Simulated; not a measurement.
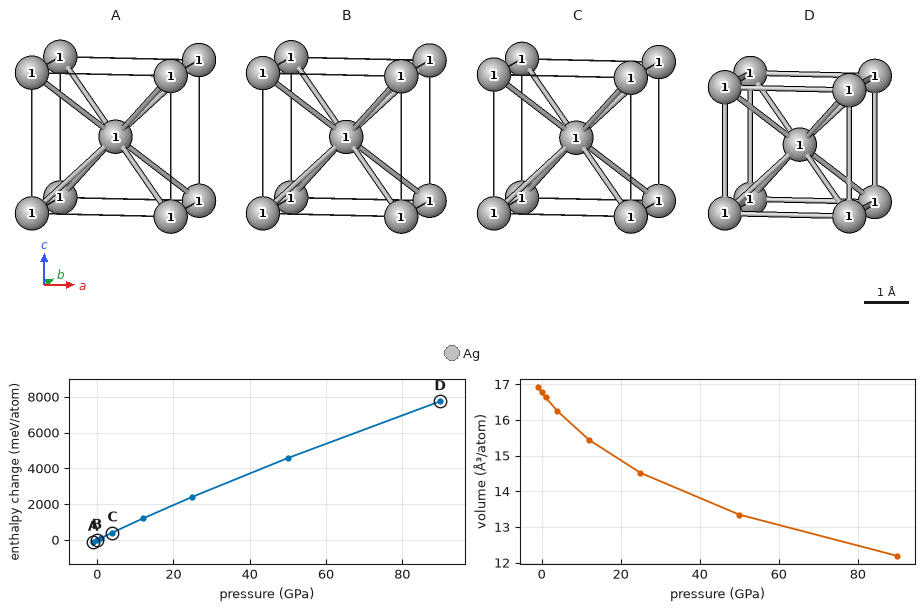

Members of a series of calculations on a crystal of Ag (set up in Im-3m), marked on the first curve. Style: ball-and-stick. Shown: the conventional cell (2 times the calculation's cell), slightly off an axis. Lengths and directions refer to the drawn axes.

The calculation used DFT PBEsol, scalar-relativistic, plane waves, PAW. (plane-wave cutoff 420 eV; occupations gaussian; smearing width 0.1 eV; no spin polarisation) The k-mesh is chosen for each cell (18×18×18, 20×20×20).

How does the crystal respond to pressure?

The structure is relaxed at several pressures. A (pressure −1.0 GPa): enthalpy change −105 meV/atom, volume 16.92 Å³ per atom. B (pressure 0.0 GPa): enthalpy change 0.0 meV/atom, volume 16.77 Å³ per atom. C (pressure 4.0 GPa): enthalpy change 412 meV/atom, volume 16.25 Å³ per atom. D (pressure 90.0 GPa): enthalpy change 7756 meV/atom, volume 12.19 Å³ per atom. The rest compares A with D. The volume changes by −27.9 %, with a = b = c 3.234 → 2.900 Å (−10.3 %). Near-neighbour distances before and after: Ag–Ag 3.234 → 2.900 Å, Ag–Ag 2.801 → 2.511 Å.

Time and hardware: 8 of the runs behind this took 4.1 to 18 s of wall time each (median 5.5 s), on one thread of Arm Neoverse V1 or Intel Xeon 6975P-C (Granite Rapids). Among them: PBEsol cell relaxation, 18 s. The hosts were shared with other jobs. The program was a development build.
